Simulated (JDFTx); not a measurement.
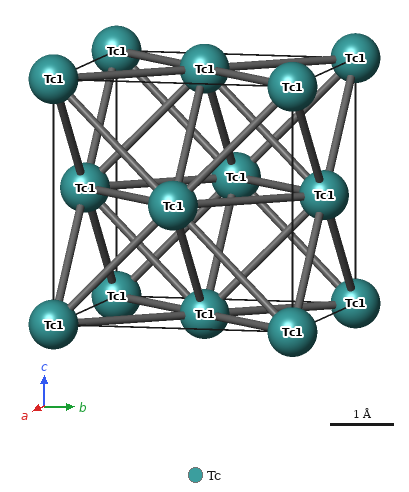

*The structure (ball-and-stick view of the cell 4 times as large as that of the calculation, set on its symmetry axes, seen slightly off an axis; atoms are numbered from 1 in the order of the input).*

Single-point calculation at one volume of an equation of state, with input and output: Tc

- system: Tc (Fm-3m, 1 atom in the cell)
- method: Kohn-Sham DFT of a periodic cell, PBE, PseudoDojo-SR-PBE-0.5-standard, no spin polarisation (JDFTx 1.7.0 (patched build))

The structure derives from an entry of the Crystallography Open Database. It belongs to a series of runs on one base structure; here: volume scaled by 1.02.

**Input**
```
lattice \
    0.0000000000     3.7093704021     3.7093704021 \
    3.7093704021     0.0000000000     3.7093704021 \
    3.7093704021     3.7093704021     0.0000000000
coords-type Lattice
ion Tc     0.0000000000     0.0000000000     0.0000000000 1

ion-species pseudo/Tc.upf
elec-cutoff 42
elec-ex-corr gga-PBE
kpoint-folding 12 12 12
elec-smearing Fermi 0.0018374661
elec-n-bands 13
electronic-SCF nIterations 100 energyDiffThreshold 1e-08
electronic-minimize nIterations 30 energyDiffThreshold 1e-7
forces-output-coords Cartesian

dump-name run.$VAR
dump End Ecomponents EigStats BandEigs Kpoints Forces Stress ElecDensity Dtot KEdensity
```

Run on 1 thread of Arm Neoverse V2, 24 GiB of memory available, shared host.

Launch command:
```bash
jdftx -c 1 -i Tc.in -o Tc.out
```

**Output**
```
*************** JDFTx 1.7.0 (patched build) ***************

Input parsed successfully to the following command list (including defaults):
[... the input with its defaults ...]

---------- Setting up symmetries ----------

Found 48 point-group symmetries of the bravais lattice
Found 48 space-group symmetries with basis
Applied RMS atom displacement 0 bohrs to make symmetries exact.

---------- Initializing the Grid ----------
R =
[            0      3.70937      3.70937  ]
[      3.70937            0      3.70937  ]
[      3.70937      3.70937            0  ]
unit cell volume = 102.078
G =
[  -0.846934   0.846934   0.846934  ]
[   0.846934  -0.846934   0.846934  ]
[   0.846934   0.846934  -0.846934  ]
Minimum fftbox size, Smin = [  32  32  32  ]
Chosen fftbox size, S = [  32  32  32  ]

---------- Exchange Correlation functional ----------
Initalized PBE GGA exchange.
Initalized PBE GGA correlation.

---------- Setting up pseudopotentials ----------
Width of ionic core gaussian charges (only for fluid interactions / plotting) set to 0

Reading pseudopotential file 'pseudo/Tc.upf':
  'Tc' pseudopotential, 'PBE' functional
  Generated using ONCVPSP code by D. R. Hamann
  15 valence electrons, 4 orbitals, 6 projectors, 1001 radial grid points, with lMax = 2
    4S    l: 0   occupation:  2.0   eigenvalue: -2.696647
    4P    l: 1   occupation:  6.0   eigenvalue: -1.666320
    4D    l: 2   occupation:  5.0   eigenvalue: -0.244828
    5S    l: 0   occupation:  2.0   eigenvalue: -0.185336
  Core radius for overlap checks: 1.32 bohrs.

Initialized 1 species with 1 total atoms.

Folded 1 k-points by 12x12x12 to 1728 k-points.

---------- Setting up k-points, bands, fillings ----------
Reduced to 72 k-points under symmetry.
Computing the number of bands and number of electrons
Calculating initial fillings.
nElectrons:  15.000000   nBands: 13   nStates: 72

----- Setting up reduced wavefunction bases (one per k-point) -----
average nbasis = 1327.086 , ideal nbasis = 1327.084

---------- Setting up ewald sum ----------
Optimum gaussian width for ewald sums = 1.891048 bohr.
Real space sum over 2197 unit cells with max indices [  6  6  6  ]
Reciprocal space sum over 2197 terms with max indices [  6  6  6  ]

---------- Allocating electronic variables ----------
Initializing wave functions:  linear combination of atomic orbitals
Note: number of bands (13) exceeds available atomic orbitals (10)
Tc pseudo-atom occupations:   s ( 2 0 )  p ( 6 )  d ( 7 )
	FillingsUpdate:  mu: +0.728499825  nElectrons: 15.000000
LCAOMinimize: Iter:   0  F: -81.0090551878640355  |grad|_K:  4.839e-03  alpha:  1.000e+00
	FillingsUpdate:  mu: +0.806442040  nElectrons: 15.000000
LCAOMinimize: Iter:   1  F: -81.1076829031975848  |grad|_K:  6.397e-05  alpha:  6.277e-01  linmin:  1.808e-01  cgtest: -7.477e-01
	FillingsUpdate:  mu: +0.806398164  nElectrons: 15.000000
[... 5 lines of inner loops ...]
LCAOMinimize: Iter:   4  F: -81.1077012697919884  |grad|_K:  5.776e-08  alpha:  9.708e-01  linmin: -1.565e-03  cgtest:  2.115e-02
	FillingsUpdate:  mu: +0.805626530  nElectrons: 15.000000
LCAOMinimize: Iter:   5  F: -81.1077012698044655  |grad|_K:  1.361e-08  alpha:  7.678e-01  linmin:  3.386e-02  cgtest: -1.549e-01
LCAOMinimize: Converged (|Delta F|<1.000000e-06 for 2 iters).

-------- Electronic minimization -----------
Will mix electronic density at each iteration.
	FillingsUpdate:  mu: +0.805626530  nElectrons: 15.000000
	FillingsUpdate:  mu: +0.797752949  nElectrons: 15.000000
SCF: Cycle:  0   F: -81.132228445546602   dF: -2.453e-02   |Residual|: 5.826e-02   |deigs|: 4.276e-01
	FillingsUpdate:  mu: +0.787368343  nElectrons: 15.000000
SCF: Cycle:  1   F: -81.135537726619148   dF: -3.309e-03   |Residual|: 1.269e-02   |deigs|: 1.389e-02
	FillingsUpdate:  mu: +0.785309015  nElectrons: 15.000000
SCF: Cycle:  2   F: -81.135628674626290   dF: -9.095e-05   |Residual|: 4.747e-03   |deigs|: 2.563e-03
	FillingsUpdate:  mu: +0.785471345  nElectrons: 15.000000
SCF: Cycle:  3   F: -81.135629304029720   dF: -6.294e-07   |Residual|: 9.359e-04   |deigs|: 3.742e-04
	FillingsUpdate:  mu: +0.785287083  nElectrons: 15.000000
SCF: Cycle:  4   F: -81.135630078639849   dF: -7.746e-07   |Residual|: 2.245e-04   |deigs|: 2.542e-04
	FillingsUpdate:  mu: +0.785292692  nElectrons: 15.000000
SCF: Cycle:  5   F: -81.135630105689032   dF: -2.705e-08   |Residual|: 8.858e-05   |deigs|: 2.835e-05
	FillingsUpdate:  mu: +0.785297611  nElectrons: 15.000000
SCF: Cycle:  6   F: -81.135630111256262   dF: -5.567e-09   |Residual|: 4.507e-05   |deigs|: 1.899e-05
	FillingsUpdate:  mu: +0.785304764  nElectrons: 15.000000
SCF: Cycle:  7   F: -81.135630113522353   dF: -2.266e-09   |Residual|: 8.555e-06   |deigs|: 2.069e-05
SCF: Converged (|Delta E|<1.000000e-08 for 2 iters).

Setting wave functions to eigenvectors of Hamiltonian

# Stress tensor in Cartesian coordinates [Eh/a0^3]:
[  0.000375465            0            0  ]
[            0  0.000375465            0  ]
[            0            0  0.000375465  ]

# Ionic positions in lattice coordinates:
ion Tc   0.000000000000000   0.000000000000000   0.000000000000000 1

# Forces in Cartesian coordinates:
force Tc   0.000000000000000   0.000000000000000  -0.000000000000000 1

# Energy components:
   Eewald =      -69.5262170428967039
       EH =       11.6429192514557318
     Eloc =      -50.6830238598291700
      Enl =       10.2918991080573594
      Exc =      -13.5616499138371758
 Exc_core =        3.7079246265032917
       KE =       26.9928872731627933
-------------------------------------
     Etot =      -81.1352605573838730
       TS =        0.0003695561384790
-------------------------------------
        F =      -81.1356301135223532

IonicMinimize: Iter:   0  F: -81.135630113522353  |grad|_K:  0.000e+00
IonicMinimize: Converged (|grad|_K<1.000000e-04).

#--- Lowdin population analysis ---
# oxidation-state Tc +0.131

Dumping 'run.eigStats' ...
	eMin: -1.678106 at state 0 ( [ +0.000000 +0.000000 +0.000000 ] spin 0 )
	HOMO: +0.785015 at state 30 ( [ +0.000000 +0.250000 +0.500000 ] spin 0 )
	mu  : +0.785305
	LUMO: +0.786382 at state 59 ( [ +0.083333 +0.333333 -0.250000 ] spin 0 )
	eMax: +1.631678 at state 3 ( [ +0.000000 +0.000000 +0.250000 ] spin 0 )
	HOMO-LUMO gap: +0.001367
	Optical gap  : +0.010587 at state 54 ( [ +0.083333 +0.250000 -0.166667 ] spin 0 )
Done!
```

**Results in brief**

```json
{"quantity": "outcome", "value": "converged"}
{"quantity": "space group (tolerance 0.01 Å)", "value": "Fm-3m (225)"}
{"quantity": "electrons treated", "value": "15"}
{"quantity": "free energy", "value": "−2207.8130 eV"}
{"quantity": "Fermi energy", "value": "21.369 eV"}
{"quantity": "gap on the k-point mesh", "value": "none (metallic)"}
{"quantity": "pressure", "value": "−11.05 GPa"}
{"quantity": "largest force (length of the vector)", "value": "under 0.001 eV/Å"}
{"quantity": "wall time", "value": "24 s"}
{"quantity": "peak memory", "value": "0.08 GiB"}
```

**Remarks**

The cell is under a tension of 11.0 GPa at this level, so it is not at its volume of zero pressure.
